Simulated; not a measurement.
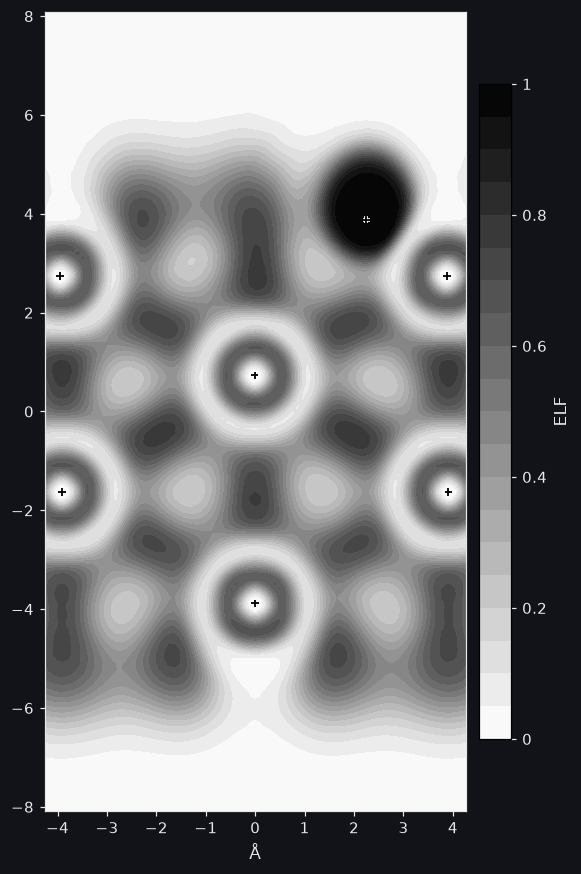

The electron localisation function on a plane through atoms (crosses mark nuclei in the plane).

Method: DFT PBEsol, scalar-relativistic, plane waves, PAW.

Candidates:
A. TiAl3 (slab), a = 5.06 Å, b = 5.06 Å, c = 23.74 Å, α = 90.00°, β = 90.00°, γ = 64.49°. Relaxed with some atoms or directions held in place (force components of up to 0.8 eV/Å remain); computed without spin polarisation.
B. GaAs, a = 3.99 Å, b = 3.99 Å, c = 6.58 Å, α = 90.00°, β = 90.00°, γ = 120.00°. Space group P6₃mc; a cell that goes back to a database of computed crystals (as listed there, or changed since), not necessarily the ambient phase.
C. Ti12H (slab), a = 2.80 Å, b = 7.82 Å, c = 25.77 Å, α = 90.00°, β = 90.00°, γ = 90.00°. Relaxed with some atoms or directions held in place (force components of up to 0.6 eV/Å remain); computed without spin polarisation.

Which candidate gave the map?

Candidate C: Ti12H on the (100) plane of the calculation cell, a cut from vacuum to vacuum, which holds Ti and H. Ti–H (1.98 Å): the ELF climbs to about 1 towards the hydrogen.

Wall times: PBEsol cell relaxation (4 atoms), 34 s on 4 threads of Arm Neoverse N1; PBEsol relaxation (2 runs, 12 to 13 atoms), 89 s to 4.9 min each on 2 threads of Intel Xeon at 2.7 GHz. The times give a sense of scale, and aren't a controlled comparison. The hosts were shared, so the times are rough. The program was a development build.
